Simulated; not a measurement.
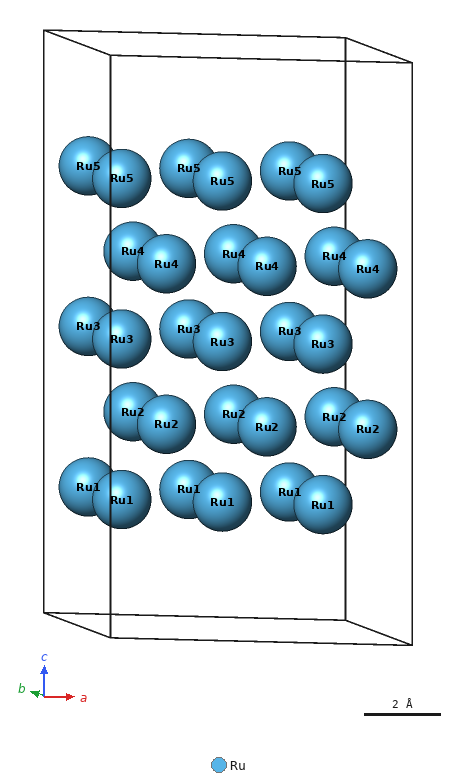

The structure (spheres-only view of the 3 × 2 repeat of the cell, with the vacuum cut short, seen slightly off an axis; atoms are numbered from 1 in the order of the input). An atom can appear more than once, as a periodic image.

**What a change does: single-point calculation on Ru**

System: Ru (slab, 5 atoms in the cell).
Method of run 1: DFT PBE, scalar-relativistic, plane waves, PAW, no spin polarisation.

The structure derives from an entry of the Crystallography Open Database. Text and figures count atoms from 1; the logs count them from 0 in places.

**Input file, run 1**
```yaml
crystal:
  lattice:
    - [2.7200250909, 0.0, 0.0]
    - [-1.3600125454, 2.3556108276, 0.0]
    - [0.0, 0.0, 23.5935389932]
  atoms:
    - { symbol: Ru, position: [0.3333333333, 0.6666666667, 0.3178836376] }
    - { symbol: Ru, position: [0.6666666667, 0.3333333333, 0.4089418188] }
    - { symbol: Ru, position: [0.3333333333, 0.6666666667, 0.5] }
    - { symbol: Ru, position: [0.6666666667, 0.3333333333, 0.5910581812] }
    - { symbol: Ru, position: [0.3333333333, 0.6666666667, 0.6821163624] }
basis:
  ecutwfc: 420
kpoints:
  mp_grid: { grid: [15, 15, 1] }
hamiltonian:
  xc: pbe
scf:
  occupations: { method: cold, width: 0.2 }
output:
  forces: true
  stress: true
  eigenvalues: true
efield:
  axis: 3
  dipole_correction: true
  ramp_width: 0.04
```

Command:
```bash
dft run input.yaml --threads 1 --pin off --max-ram 2560MiB --backend cpu --events-out ev --progress --plain --runs-dir out
```

Hardware: 1 thread of Arm Neoverse N1, 24 GiB of memory available, shared host.

**Output, shortened to warnings, some set-up lines, iterations and results (run 1)**
```
Basis set: ecut = 420 eV, 2977 PW (Γ), exchange–correlation on 40×40×320 points (8 copies of the dense FFT grid, shifted against one another)
Symmetry: 6 space group operations
k-points: 27 of 225 (time reversal used)
Initial density: superposition of atomic densities (neutral atoms: chi_scale 0, normalization atom), corrected by the library's trained network
[...]
SCF iter   1: F=—  HF=-29391.280757 eV  |F-HF|=—  |Δ(HF+E_count)|=         —  Δρ=9.84e-3  dr2=9.15e-1  ethr=1.77e-3  p=0.000 e·Å  D=3.84e-13 V/Å  ΔV_dip=-0.00 eV  …
SCF iter   2: F=—  HF=-29391.271232 eV  |F-HF|=—  |Δ(HF+E_count)|=   9.53e-3  S|Δr|=    0.00e0  Δρ=4.50e-3  dr2=1.01e-1  ethr=1.14e-3  p=0.000 e·Å  D=2.67e-5 V/Å  …
SCF iter   3: F=—  HF=-29391.267481 eV  |F-HF|=—  |Δ(HF+E_count)|=   3.75e-3  S|Δr|=    0.00e0  Δρ=9.24e-4  dr2=3.63e-3  ethr=1.26e-4  p=0.000 e·Å  D=5.58e-6 V/Å  …
SCF iter   4: F=—  HF=-29391.267155 eV  |F-HF|=—  |Δ(HF+E_count)|=   3.26e-4  S|Δr|=    0.00e0  Δρ=1.71e-4  dr2=1.78e-4  ethr=4.54e-6  p=0.000 e·Å  D=2.07e-6 V/Å  …
SCF iter   5: F=—  HF=-29391.267160 eV  |F-HF|=—  |Δ(HF+E_count)|=   5.07e-6  S|Δr|=    0.00e0  Δρ=5.29e-5  dr2=5.88e-6  ethr=2.23e-7  p=0.000 e·Å  D=1.28e-6 V/Å  …
SCF iter   6: F=—  HF=-29391.267172 eV  |F-HF|=—  |Δ(HF+E_count)|=   1.16e-5  S|Δr|=    0.00e0  Δρ=2.64e-5  dr2=3.43e-6  ethr=7.35e-9  p=0.000 e·Å  D=7.71e-7 V/Å  …
SCF iter   7: F=—  HF=-29391.267171 eV  |F-HF|=—  |Δ(HF+E_count)|=   5.59e-7  S|Δr|=    0.00e0  Δρ=1.06e-5  dr2=1.83e-7  ethr=4.28e-9  p=0.000 e·Å  D=3.07e-7 V/Å  …
SCF iter   8: F=-29391.267172 eV  HF=-29391.267172 eV  |F-HF|=1.06e-7  |Δ(HF+E_count)|=   2.44e-7  S|Δr|=    0.00e0  Δρ=3.66e-6  dr2=2.12e-8  ethr=1.25e-10  p=0.000 e·Å  …
SCF 1 converged in 8 iterations: F = -29391.267172 eV  dr2 = 2.12e-8
SCF converged after 8 iterations
Stability not checked: this state was not tested for a lower state beside it, because cold or Methfessel-Paxton smearing, or corrected tetrahedra, fill the levels in a way that the test cannot read (fill_not_monotonic; see scf.lower_state_search)
Free energy (F): -29391.267172 eV
Harris-Foulkes:  -29391.267172 eV  (|F-HF|=1.06e-7)
Internal energy: -29391.272400 eV  (E = F + TS)
E sigma→0 (E₀):  -29391.268915 eV
Entropy (-TS):   0.005229 eV (1.046 meV/atom)
Fermi energy:    7.854592 eV
Dipole field:    D = 0.000000 V/Å  (p = 0.000000 e·Å, saw-weighted, corrected)
Work function:   Φ+ = 5.0229 eV   Φ− = 5.0229 eV
Levels:          The Fermi level and band energies are counted from a zero that moves with the ramp; work functions are not
--- Per-component energies (eV) ---
  E_band       = -1503.379292
  E_kinetic    = 2563.819902
  E_local      = -114136.918491  (includes V_loc(G=0)·N_el)
  E_nonlocal   = 1716.870218
  E_hartree    = 55326.016411
  E_xc         = -948.389728
  E_vxc        = -1190.112205  (∫ρ·V_xc dr)
  E_paw        = -17304.030718  (= ΣΔE_a)
  E_vpaw       = -1109.066358  (= ΣTr[D̂ρ^β])
  E_aug_tail   = -0.000938  (compensation charges beyond the density's cutoff)
  E_efield     = 0.000000  (sawtooth field / dipole correction)
  E_vefield    = 0.000000  (∫n·V_field dr)
  E_ewald      = 43391.360944
  E_smearing   = 0.005229  (= −TS)
  E_closure    = -0.000000  (closes the sum)
  Σ components = -29391.267172   (vs F -29391.267172, Δ=0.00e0)
--- Forces (eV/Å), atoms counted from 1 ---
  atom   1  Ru    -0.00000000     0.00000000     0.71654387
  atom   2  Ru     0.00000000     0.00000000    -0.74480105
  atom   3  Ru    -0.00000000    -0.00000000     0.00000079
  atom   4  Ru    -0.00000000     0.00000000     0.74479964
  atom   5  Ru     0.00000000     0.00000000    -0.71654283
  max |Σ_I F_I| component: 4.09e-7 eV/Å
--- Stress (GPa, compression-positive) ---
       -4.208721       0.000000      -0.000000
        0.000000      -4.208721      -0.000000
       -0.000000      -0.000000      -3.134520
  P = ⅓ Tr σ = -3.8507 GPa (-38.507 kbar)
```

For run 2 the input was changed thus:
```diff
-  occupations: { method: cold, width: 0.2 }
+  occupations: { method: fermi_dirac, width: 0.025 }
```

What does this change do to the results?

The energy of run 2 (smearing taken to zero) is 1.0 meV per atom lower, which measures how much it depends on this numerical setting. The largest force goes from 0.745 to 0.712 eV/Å. The number of SCF iterations is the same.

**Output, shortened to warnings, some set-up lines, iterations and results (run 2)**
```
Basis set: ecut = 420 eV, 2977 PW (Γ), exchange–correlation on 40×40×320 points (8 copies of the dense FFT grid, shifted against one another)
Symmetry: 6 space group operations
k-points: 27 of 225 (time reversal used)
Initial density: superposition of atomic densities (neutral atoms: chi_scale 0, normalization atom), corrected by the library's trained network
[...]
SCF iter   1: F=—  HF=-29391.293102 eV  |F-HF|=—  |Δ(HF+E_count)|=         —  Δρ=9.64e-3  dr2=9.05e-1  ethr=1.77e-3  p=0.000 e·Å  D=3.84e-13 V/Å  ΔV_dip=-0.00 eV  …
SCF iter   2: F=—  HF=-29391.289783 eV  |F-HF|=—  |Δ(HF+E_count)|=   3.32e-3  Δρ=6.81e-3  dr2=4.73e-1  ethr=1.13e-3  p=0.000 e·Å  D=6.96e-5 V/Å  ΔV_dip=-0.00 eV  …
SCF iter   3: F=—  HF=-29391.279507 eV  |F-HF|=—  |Δ(HF+E_count)|=   1.03e-2  Δρ=1.38e-3  dr2=8.83e-3  ethr=5.91e-4  p=0.000 e·Å  D=8.18e-6 V/Å  ΔV_dip=-0.00 eV  …
SCF iter   4: F=—  HF=-29391.278175 eV  |F-HF|=—  |Δ(HF+E_count)|=   1.33e-3  Δρ=3.57e-4  dr2=3.04e-4  ethr=1.10e-5  p=-0.000 e·Å  D=-1.01e-6 V/Å  ΔV_dip=0.00 eV  …
SCF iter   5: F=—  HF=-29391.278227 eV  |F-HF|=—  |Δ(HF+E_count)|=   5.17e-5  Δρ=7.88e-5  dr2=1.60e-5  ethr=3.80e-7  p=-0.000 e·Å  D=-7.48e-7 V/Å  ΔV_dip=0.00 eV  …
SCF iter   6: F=—  HF=-29391.278236 eV  |F-HF|=—  |Δ(HF+E_count)|=   8.98e-6  Δρ=2.30e-5  dr2=1.12e-6  ethr=1.99e-8  p=-0.000 e·Å  D=-4.87e-7 V/Å  ΔV_dip=0.00 eV  …
SCF iter   7: F=—  HF=-29391.278237 eV  |F-HF|=—  |Δ(HF+E_count)|=   5.50e-7  Δρ=1.08e-5  dr2=3.13e-7  ethr=1.25e-10  p=0.000 e·Å  D=4.08e-7 V/Å  ΔV_dip=-0.00 eV  …
SCF iter   8: F=-29391.278237 eV  HF=-29391.278237 eV  |F-HF|=3.93e-8  |Δ(HF+E_count)|=   2.93e-8  Δρ=3.98e-6  dr2=2.40e-8  ethr=1.25e-10  p=0.000 e·Å  D=1.82e-7 V/Å  …
SCF 1 converged in 8 iterations: F = -29391.278237 eV  dr2 = 2.40e-8
SCF converged after 8 iterations
Free energy (F): -29391.278237 eV
Harris-Foulkes:  -29391.278237 eV  (|F-HF|=3.93e-8)
Internal energy: -29391.269887 eV  (E = F + TS)
E sigma→0 (E₀):  -29391.274062 eV
Entropy (-TS):   -0.008350 eV (-1.670 meV/atom)
Fermi energy:    7.861665 eV
Dipole field:    D = -0.000006 V/Å  (p = -0.000005 e·Å, saw-weighted, corrected)
Work function:   Φ+ = 5.0119 eV   Φ− = 5.0117 eV
Levels:          The Fermi level and band energies are counted from a zero that moves with the ramp; work functions are not
--- Per-component energies (eV) ---
  E_band       = -1502.835900
  E_kinetic    = 2563.987469
  E_local      = -114137.661648  (includes V_loc(G=0)·N_el)
  E_nonlocal   = 1716.955515
  E_hartree    = 55326.572884
  E_xc         = -948.407907
  E_vxc        = -1190.135796  (∫ρ·V_xc dr)
  E_paw        = -17304.076206  (= ΣΔE_a)
  E_vpaw       = -1109.140890  (= ΣTr[D̂ρ^β])
  E_aug_tail   = -0.000938  (compensation charges beyond the density's cutoff)
  E_efield     = 0.000000  (sawtooth field / dipole correction)
  E_vefield    = 0.000000  (∫n·V_field dr)
  E_ewald      = 43391.360944
  E_smearing   = -0.008350  (= −TS)
  E_closure    = 0.000000  (closes the sum)
  Σ components = -29391.278237   (vs F -29391.278237, Δ=0.00e0)
--- Forces (eV/Å), atoms counted from 1 ---
  atom   1  Ru    -0.00000000     0.00000000     0.68232479
  atom   2  Ru     0.00000000     0.00000000    -0.71227496
  atom   3  Ru    -0.00000000    -0.00000000     0.00000076
  atom   4  Ru    -0.00000000     0.00000000     0.71227383
  atom   5  Ru     0.00000000     0.00000000    -0.68232361
  max |Σ_I F_I| component: 8.16e-7 eV/Å
--- Stress (GPa, compression-positive) ---
       -4.296765       0.000000      -0.000000
        0.000000      -4.296765      -0.000000
       -0.000000      -0.000000      -2.970909
  P = ⅓ Tr σ = -3.8548 GPa (-38.548 kbar)
```

**The two runs side by side**

```tsv
quantity	run 1	run 2
outcome	converged	converged
free energy per atom (eV)	−5878.2534	−5878.2556
energy per atom, smearing taken to zero (eV)	−5878.2538	−5878.2548
gap on the mesh (eV)	0.00	0.00
work function (eV)	5.02	5.01
largest force (eV/Å)	0.745	0.712
SCF iterations	8	8
irreducible k-points	27	27
plane waves at Γ	2977	2977
wall time (shared host)	28 s	31 s
```
